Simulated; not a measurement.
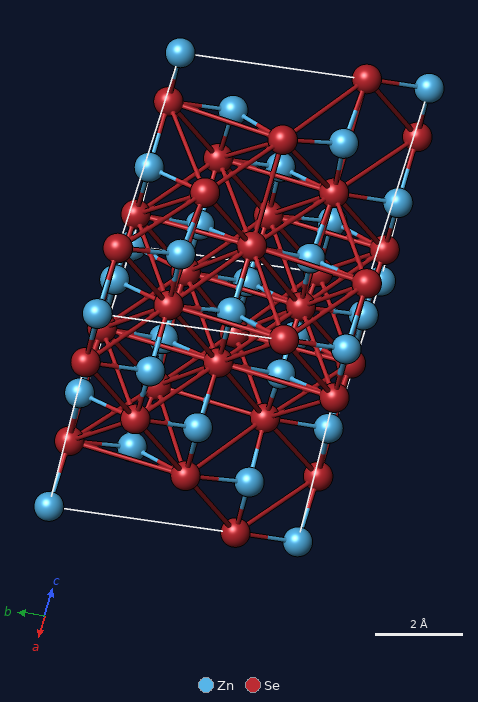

Fig. 1: The input geometry (ball-and-stick view of the cell of the calculation, seen at an oblique angle). Near neighbours in the crystal (not all of them lie inside the picture): Zn has 4 Se at 1.68 to 1.74 Å; Se has 12 Se at 2.77 to 2.88 Å and 4 Zn at 1.71 to 1.74 Å; Se has 12 Se at 2.62 to 2.88 Å and 3 Zn at 1.68 Å.

Single-point calculation of Zn$_{15}$Se$_{16}$ (charge −2)

- system: Zn$_{15}$Se$_{16}$ (defect cell, 31 atoms in the cell, total charge −2)
- method: DFT, PBEsol, plane waves, PAW, no spin polarisation

The structure derives from a Materials Project entry. Some settings of this run were made unusual or wrong on purpose.

### Input file
```yaml
crystal:
  lattice:
    - [-3.94327318, 3.94327318, -3.94327318]
    - [3.94327318, 3.94327318, 3.94327318]
    - [3.94327318, -3.94327318, -3.94327318]
  atoms:
    - { symbol: Zn, position: [0.2530539226, 0.2614602436, 0.5] }
    - { symbol: Zn, position: [0.508406321, 0.2469460774, 0.2469460774] }
    - { symbol: Zn, position: [0.7614602436, 0.7530539226, 0.5] }
    - { symbol: Zn, position: [0.2530539226, 0.5, 0.2614602436] }
    - { symbol: Zn, position: [0.5, 0.0, 0.5] }
    - { symbol: Zn, position: [0.0, 0.7530539226, 0.2614602436] }
    - { symbol: Zn, position: [0.7469460774, 0.2469460774, 0.008406321] }
    - { symbol: Zn, position: [0.5, 0.5, 0.0] }
    - { symbol: Zn, position: [0.7469460774, 0.008406321, 0.2469460774] }
    - { symbol: Zn, position: [0.0, 0.2614602436, 0.7530539226] }
    - { symbol: Zn, position: [0.2385397564, 0.7385397564, -0.008406321] }
    - { symbol: Zn, position: [0.0, 0.0, 0.0] }
    - { symbol: Zn, position: [0.7614602436, 0.5, 0.7530539226] }
    - { symbol: Zn, position: [0.491593679, 0.7385397564, 0.7385397564] }
    - { symbol: Zn, position: [0.2385397564, -0.008406321, 0.7385397564] }
    - { symbol: Se, position: [0.2487736319, 0.2503581315, 0.7487736319] }
    - { symbol: Se, position: [0.0, 0.5, 0.7345088077] }
    - { symbol: Se, position: [0.5015844996, 0.2512263681, 0.5] }
    - { symbol: Se, position: [0.7503581315, 0.7487736319, 0.7487736319] }
    - { symbol: Se, position: [0.2345088077, 0.5, 0.5] }
    - { symbol: Se, position: [0.4984155004, -0.0015844996, 0.7496418685] }
    - { symbol: Se, position: [0.0, 0.7345088077, 0.5] }
    - { symbol: Se, position: [0.7654911923, 0.2654911923, 0.2654911923] }
    - { symbol: Se, position: [0.5015844996, 0.5, 0.2512263681] }
    - { symbol: Se, position: [0.7512263681, 0.0015844996, 0.5] }
    - { symbol: Se, position: [0.0, 0.2512263681, 0.0015844996] }
    - { symbol: Se, position: [0.2487736319, 0.7487736319, 0.2503581315] }
    - { symbol: Se, position: [0.0, 0.0015844996, 0.2512263681] }
    - { symbol: Se, position: [0.7512263681, 0.5, 0.0015844996] }
    - { symbol: Se, position: [0.4984155004, 0.7496418685, -0.0015844996] }
    - { symbol: Se, position: [0.2496418685, -0.0015844996, -0.0015844996] }
total_charge: -2
basis:
  ecutwfc: 420
  xc_grid: 2
kpoints:
  mp_grid: { grid: [2, 2, 2], shift: [0.5, 0.5, 0.5] }
hamiltonian:
  xc: pbesol
scf:
  occupations: { method: gaussian, width: 0.02 }
  max_iter: 50
output:
  forces: true
  eigenvalues: true
```

Run on 8 threads of Intel Xeon @ 2.50GHz (Skylake/Cascade Lake), 192 GiB of memory available, shared host.

Launched with:
```bash
dft run input.yaml --threads 8 --pin off --max-ram 20480MiB --backend cpu --events-out ev --progress --plain --runs-dir out
```

### The program's output
```
Engine: dft, x86_64-unknown-linux-gnu
Pseudopotentials: kind: paw
Pseudopotential: Zn, paw, valence charge 12, recommended cutoff 420 eV (normal), Zn.paw
Pseudopotential: Se, paw, valence charge 16, recommended cutoff 420 eV (normal), Se.paw
Functional definition: PBEsol
  exchange = pbesol_x
  correlation = pbesol_c
Crystal: 31 atoms, lattice volume = 245.262 Å³
Basis set: ecut = 420 eV, 4753 PW (Γ), exchange–correlation on 96×96×96 points (8 copies of the dense FFT grid, shifted against one another)
Bands: 263, of which v1, the nominal top of the filled ones, is band 219 counted from 1 (218 counted from 0)
Symmetry: 24 space group operations
Space group: I-43m (ITA 217), of the structure as read, at distance tolerance 6.3e-5 Å
k-points: 2 of 8 (time reversal used)
Non-local potential: Zn, projectors of the file, l = 0: 2, l = 1: 2, l = 2: 3, l = 3: 1
Non-local potential: Se, projectors of the file, l = 0: 2, l = 1: 2, l = 2: 3, l = 3: 1
PAW form: soft (Blöchl's): semilocal exchange-correlation on the pseudo side does not see the compensation charge
PAW frozen core: Zn, regenerated for the run's functional, and the local potential with it (the file was generated under x = pbe(κ = 0.804, μ = 0.2195149727645171), c = pbe(β = 0.06672455060314922))
PAW frozen core: Se, regenerated for the run's functional, and the local potential with it (the file was generated under x = pbe(κ = 0.804, μ = 0.2195149727645171), c = pbe(β = 0.06672455060314922))
PAW one-centre angular grid: Zn, 590 points (default); XC on 64 Gauss nodes
PAW one-centre angular grid: Se, 590 points (default); XC on 64 Gauss nodes
Initial density: superposition of atomic densities (neutral atoms scaled as one to the charged cell's electrons: chi_scale 0, normalization atom), corrected by the library's trained network
Initial wavefunctions: pseudopotential atomic-orbital guess
Functional: x = pbesol(κ = 0.804, μ = 0.12345679012345678), c = pbesol(β = 0.046)
SCF iter   1: F=—  HF=-135572.585805 eV  |F-HF|=—  |Δ(HF+E_count)|=         —  Δρ=6.16e-2  dr2=4.56e0  ethr=1.77e-3  ⟨swp⟩=11.0  Hψ=3010  notcnv=0
preconditioner: auto → Resta (q_TF=auto, 3.005 Å⁻¹)  ε∞=5.3  [insulator: Δε(μ)=0.686 eV  Ē_g=19.165 eV  σ=0.020 eV  W_gap=1.00  n_scr=134 (ndim 8)  ℏωp=39.5 eV  f_vac=0.000  D(μ)=0.00/eV (n_scr^D=0)  ε∞_Penn≈5.3]
SCF iter   2: F=—  HF=-135570.916954 eV  |F-HF|=—  |Δ(HF+E_count)|=    1.67e0  Δρ=3.28e-2  dr2=1.29e0  ethr=1.04e-3  ⟨swp⟩=3.5  Hψ=857  notcnv=0  defer=72
SCF iter   3: F=—  HF=-135570.408829 eV  |F-HF|=—  |Δ(HF+E_count)|=   5.08e-1  Δρ=9.69e-3  dr2=1.23e-1  ethr=2.95e-4  ⟨swp⟩=4.0  Hψ=773  notcnv=0  defer=72
SCF iter   4: F=—  HF=-135570.344048 eV  |F-HF|=—  |Δ(HF+E_count)|=   6.48e-2  Δρ=4.34e-3  dr2=3.53e-2  ethr=2.82e-5  ⟨swp⟩=4.5  Hψ=1622  notcnv=0  defer=52
automatic band count: iteration 4 solves 253 bands in place of 263: the levels show a gap, and the empty bands left out lie too high to hold charge; the band table lists the bands solved (type scf.n_extra_bands for more)
SCF iter   5: F=—  HF=-135570.334477 eV  |F-HF|=—  |Δ(HF+E_count)|=   9.57e-3  Δρ=1.38e-3  dr2=3.62e-3  ethr=8.05e-6  ⟨swp⟩=2.5  Hψ=880  notcnv=0  defer=52
SCF iter   6: F=—  HF=-135570.333694 eV  |F-HF|=—  |Δ(HF+E_count)|=   7.83e-4  Δρ=6.17e-4  dr2=4.50e-4  ethr=8.26e-7  ⟨swp⟩=5.5  Hψ=1011  notcnv=0  defer=52
SCF iter   7: F=—  HF=-135570.333620 eV  |F-HF|=—  |Δ(HF+E_count)|=   7.39e-5  Δρ=2.28e-4  dr2=6.86e-5  ethr=1.03e-7  ⟨swp⟩=3.0  Hψ=1000  notcnv=0  defer=52
SCF iter   8: F=—  HF=-135570.333581 eV  |F-HF|=—  |Δ(HF+E_count)|=   3.85e-5  Δρ=1.01e-4  dr2=1.25e-5  ethr=1.57e-8  ⟨swp⟩=3.5  Hψ=1135  notcnv=0  defer=52
SCF iter   9: F=—  HF=-135570.333585 eV  |F-HF|=—  |Δ(HF+E_count)|=   3.48e-6  Δρ=1.86e-5  dr2=5.24e-7  ethr=2.85e-9  ⟨swp⟩=2.5  Hψ=971  notcnv=0  defer=52
SCF iter  10: F=-135570.333586 eV  HF=-135570.333586 eV  |F-HF|=6.37e-8  |Δ(HF+E_count)|=   6.30e-7  Δρ=5.37e-6  dr2=4.63e-8  ethr=2.28e-11  ⟨swp⟩=35.5  Hψ=6649  notcnv=0
SCF 1 converged in 10 iterations: F = -135570.333586 eV  dr2 = 4.63e-8
  greatest PAW one-centre occupation: 1.000 electrons in one spin orbital (limit 2), on the Se atom at site 23 (counted from 0), in its partial waves of l = 2
```

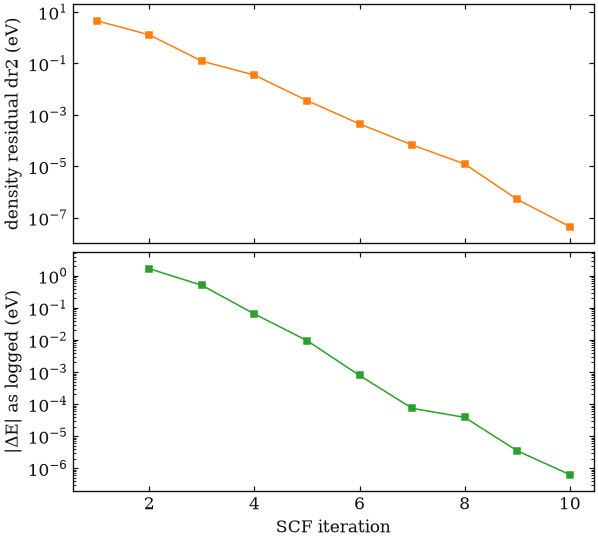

Fig. 2: Convergence of the self-consistent field: density residual dr2 and size of the energy change against the SCF iteration. The residual falls at every step.

```
SCF converged after 10 iterations
Free energy (F): -135570.333586 eV
Harris-Foulkes:  -135570.333586 eV  (|F-HF|=6.37e-8)
Internal energy: -135570.333586 eV  (E = F + TS)
E sigma→0 (E₀):  -135570.333586 eV
Fermi energy:    32.360134 eV
--- Per-component energies (eV) ---
  E_band       = 2032.967517
  E_kinetic    = 4815.610677
  E_local      = -40515.364376  (includes V_loc(G=0)·N_el)
  E_nonlocal   = -139.301174
  E_hartree    = 21415.661166
  E_xc         = -4146.552709
  E_vxc        = -2932.842989  (∫ρ·V_xc dr)
  E_paw        = -56541.211039  (= ΣΔE_a)
  E_vpaw       = -2026.405006  (= ΣTr[D̂ρ^β])
  E_aug_tail   = -0.014554  (compensation charges beyond the density's cutoff)
  E_ewald      = -60487.257108
  E_core_change = 28.095531  (= ΣΔE_core)
  E_smearing   = -0.000000  (= −TS)
  E_closure    = 0.000000  (closes the sum)
  E_deformation_potential = -72.145390  (in the stress; not in F)
  Σ components = -135570.333586   (vs F -135570.333586, Δ=0.00e0)
--- Forces (eV/Å), atoms counted from 1 ---
  atom   1  Zn    -2.51203322    -1.60893278    -2.51203322
  atom   2  Zn     1.60893278    -2.51203322     2.51203322
  atom   3  Zn     2.51203322    -1.60893278     2.51203322
  atom   4  Zn    -2.51203322     2.51203322     1.60893278
  atom   5  Zn     0.00000000    -0.00000000     0.00000000
  atom   6  Zn    -1.60893278     2.51203322     2.51203322
  atom   7  Zn    -2.51203322     1.60893278     2.51203322
  atom   8  Zn     0.00000000     0.00000000     0.00000000
  atom   9  Zn    -2.51203322    -2.51203322    -1.60893278
  atom  10  Zn    -1.60893278    -2.51203322    -2.51203322
  atom  11  Zn     2.51203322     1.60893278    -2.51203322
  atom  12  Zn    -0.00000000     0.00000000    -0.00000000
  atom  13  Zn     2.51203322    -2.51203322     1.60893278
  atom  14  Zn     1.60893278     2.51203322    -2.51203322
  atom  15  Zn     2.51203322     2.51203322    -1.60893278
  atom  16  Se    -1.42569570    -1.42569570     0.82517655
  atom  17  Se   -18.40628246    18.40628246    18.40628246
  atom  18  Se     1.42569570     0.82517655     1.42569570
  atom  19  Se    -0.82517655    -1.42569570     1.42569570
  atom  20  Se    18.40628246   -18.40628246    18.40628246
  atom  21  Se     1.42569570    -0.82517655    -1.42569570
  atom  22  Se   -18.40628246   -18.40628246   -18.40628246
  atom  23  Se    18.40628246    18.40628246   -18.40628246
  atom  24  Se     1.42569570    -1.42569570    -0.82517655
  atom  25  Se    -1.42569570     0.82517655    -1.42569570
  atom  26  Se     0.82517655     1.42569570     1.42569570
  atom  27  Se    -1.42569570    -0.82517655     1.42569570
  atom  28  Se     0.82517655    -1.42569570    -1.42569570
  atom  29  Se    -1.42569570     1.42569570    -0.82517655
  atom  30  Se     1.42569570     1.42569570     0.82517655
  atom  31  Se    -0.82517655     1.42569570    -1.42569570
  max |Σ_I F_I| component: 9.77e-15 eV/Å
--- Band table (eV) ---
  k-point 0: bands = ["-20.1027", "-20.1027", "-20.1027", "-20.0919", "-20.0900", "-20.0900", "-20.0900", "-20.0800", "-20.0800", "-20.0800", "-20.0797", "-20.0797", "-20.0797", "-20.0786", "-20.0786", "-20.0756", "-20.0728", "-20.0728", "-20.0728", "-20.0700", "-20.0700", "-20.0659", "-20.0659", "-20.0659", "-20.0528", "-20.0528", "-20.0528", "-20.0526", "-20.0526", "-20.0526", "-20.0495", "-20.0495", "-20.0449", "-20.0449", "-20.0449", "-20.0385", "-19.9867", "-19.9867", "-19.9867", "-19.9857",
      "-19.9857", "-19.9857", "-19.9816", "-19.9816", "-19.9783", "-19.9757", "-19.9757", "-19.9757", "-19.9740", "-19.9740", "-19.9740", "-19.9649", "-19.9643", "-19.9643", "-19.9612", "-19.9612", "-19.9612", "-19.9597", "-19.9597", "-19.9597", "-19.2744", "-19.2744", "-19.2715", "-19.2715", "-19.2715", "-19.2586", "-19.2586", "-19.2586", "-19.0580", "-19.0580", "-19.0580", "-19.0514", "-19.0514", "-19.0341", "-19.0341", "-19.0341", "-18.9985", "-18.9728", "-18.9728", "-18.9728",
      "7.2983", "7.2983", "7.2983", "7.7192", "10.2819", "10.2819", "10.2819", "10.3058", "10.3058", "10.3060", "10.3060", "10.3060", "10.8239", "11.0080", "11.0080", "11.0080", "14.6237", "14.6237", "14.6237", "14.6245", "14.6245", "14.6245", "14.7725", "14.7725", "14.7725", "14.8498", "14.9836", "14.9836", "15.0548", "15.2055", "15.2055", "15.2055", "15.7786", "15.7786", "15.7786", "15.7992", "15.7992", "15.9063", "15.9063", "15.9063",
      "16.1933", "16.1933", "16.1933", "16.1982", "16.1982", "16.1982", "16.2311", "16.2311", "16.2554", "16.3489", "16.3489", "16.3489", "16.3503", "16.3503", "16.3503", "16.4845", "16.5073", "16.5073", "16.5073", "16.6313", "16.6313", "17.1787", "17.1787", "17.1787", "17.2975", "17.2975", "17.2975", "17.3241", "17.3241", "17.3241", "17.4226", "17.4226", "17.6063", "17.6063", "17.6063", "17.6370", "17.6381", "17.6381", "17.6381", "17.8772",
      "17.8772", "17.9019", "17.9019", "17.9019", "17.9721", "17.9878", "17.9878", "17.9878", "18.0768", "18.0768", "18.0768", "20.0574", "20.0574", "20.0574", "20.1612", "20.1612", "20.4007", "20.4007", "20.4007", "20.4838", "20.4838", "20.4838", "20.8356", "24.4680", "24.4680", "24.4680", "24.5362", "24.5362", "24.7860", "24.7860", "24.7860", "24.7948", "24.7948", "24.7948", "24.8408", "25.0588", "25.0588", "25.0588", "25.1869", "26.2091",
      "26.2091", "26.2221", "26.2221", "26.2221", "26.4303", "26.6036", "26.6036", "26.6036", "27.1708", "27.1708", "27.1708", "31.1708", "31.1708", "31.2486", "31.2486", "31.2486", "31.6305", "31.6305", "31.6305", "33.4602", "33.4813", "33.4813", "33.4813", "33.6071", "33.6071", "33.6071", "33.6324", "33.6324", "33.7724", "33.7724", "33.7724", "37.0442", "37.3399", "37.3399", "37.3399", "38.5648", "38.5648", "38.7093", "38.7093", "38.7094",
      "38.9795", "38.9795", "38.9795", "39.4246", "39.4246", "39.4246", "39.4615", "39.4616", "39.4616", "39.5218", "39.8309", "39.8309", "39.8369"]
  k-point 1: bands = ["-20.1104", "-20.0976", "-20.0957", "-20.0948", "-20.0903", "-20.0903", "-20.0898", "-20.0839", "-20.0829", "-20.0805", "-20.0805", "-20.0800", "-20.0752", "-20.0752", "-20.0739", "-20.0734", "-20.0729", "-20.0729", "-20.0710", "-20.0703", "-20.0696", "-20.0696", "-20.0678", "-20.0678", "-20.0596", "-20.0555", "-20.0553", "-20.0520", "-20.0504", "-20.0504", "-20.0487", "-20.0487", "-20.0457", "-20.0424", "-20.0412", "-20.0412", "-19.9899", "-19.9884", "-19.9884", "-19.9845",
      "-19.9840", "-19.9832", "-19.9832", "-19.9817", "-19.9777", "-19.9738", "-19.9738", "-19.9737", "-19.9724", "-19.9716", "-19.9710", "-19.9710", "-19.9664", "-19.9651", "-19.9651", "-19.9640", "-19.9633", "-19.9573", "-19.9573", "-19.9572", "-19.2745", "-19.2744", "-19.2715", "-19.2715", "-19.2715", "-19.2586", "-19.2586", "-19.2586", "-19.0580", "-19.0579", "-19.0579", "-19.0515", "-19.0515", "-19.0341", "-19.0341", "-19.0341", "-18.9985", "-18.9728", "-18.9728", "-18.9728",
      "6.3387", "8.2157", "8.3744", "8.3744", "8.5738", "9.6914", "9.7342", "9.7342", "9.8143", "10.3095", "10.6728", "10.8295", "10.8295", "11.2133", "11.5447", "11.5447", "14.2393", "14.2679", "14.3369", "14.7928", "14.9168", "14.9168", "14.9282", "15.0035", "15.0640", "15.0640", "15.1070", "15.1259", "15.1259", "15.2191", "15.2621", "15.3908", "15.6674", "15.6674", "15.7697", "15.7892", "15.7892", "15.8524", "15.8876", "15.9155",
      "15.9167", "15.9167", "15.9620", "16.0000", "16.0000", "16.0376", "16.0627", "16.1138", "16.1138", "16.1373", "16.2199", "16.3138", "16.3138", "16.6089", "16.7579", "16.7579", "16.8090", "16.8090", "16.9366", "17.0104", "17.0217", "17.0833", "17.0833", "17.0908", "17.1009", "17.1246", "17.1823", "17.1823", "17.1894", "17.2638", "17.2912", "17.3395", "17.3718", "17.3718", "17.4127", "17.4598", "17.4651", "17.5729", "17.5729", "17.5804",
      "17.5882", "17.6644", "17.7005", "17.7803", "17.7803", "18.1588", "18.1588", "18.1804", "18.3895", "18.7760", "18.7760", "19.9525", "19.9525", "20.0438", "20.1173", "20.4774", "20.6645", "20.9520", "21.1904", "21.1904", "21.2742", "21.6324", "21.9494", "21.9494", "22.0019", "22.7069", "22.7069", "23.0635", "23.3908", "23.7052", "24.9765", "24.9765", "25.3363", "25.3444", "25.3444", "25.3893", "25.4936", "25.5044", "25.6062", "25.6062",
      "25.8243", "25.9008", "26.0651", "26.0651", "27.2757", "27.2757", "27.2774", "27.5652", "29.2573", "29.5017", "29.5522", "29.5522", "29.6570", "29.9373", "30.1104", "30.1104", "31.1235", "31.1235", "32.0792", "32.6411", "33.5390", "34.4110", "34.4110", "35.2515", "35.4359", "35.5132", "35.5132", "35.5438", "35.6826", "35.9031", "35.9310", "36.0895", "36.0992", "36.0992", "36.4491", "36.5353", "36.5353", "36.6440", "36.8421", "36.9197",
      "36.9197", "36.9223", "38.4992", "38.5719", "38.6729", "38.6729", "38.9929", "39.6517", "39.7324", "39.7324", "39.8799", "39.9858", "40.1383"]
```

### Outcome

| quantity | value |
| --- | --- |
| outcome | converged |
| electrons treated | 438 |
| free energy | −135570.3336 eV |
| Fermi energy | 32.360 eV |
| gap on the k-point mesh | 0.56 eV |
| largest force (length of the vector) | 31.881 eV/Å |
| wall time | 12 s (CPU time 74 s) |
| peak memory | 1.1 GiB |

### What went wrong

This input holds a deliberate fault: a lattice far too small (`crystal.lattice`). The atoms are squeezed together and the pressure is enormous. The program still converged; that alone doesn't make its numbers results for the intended system.
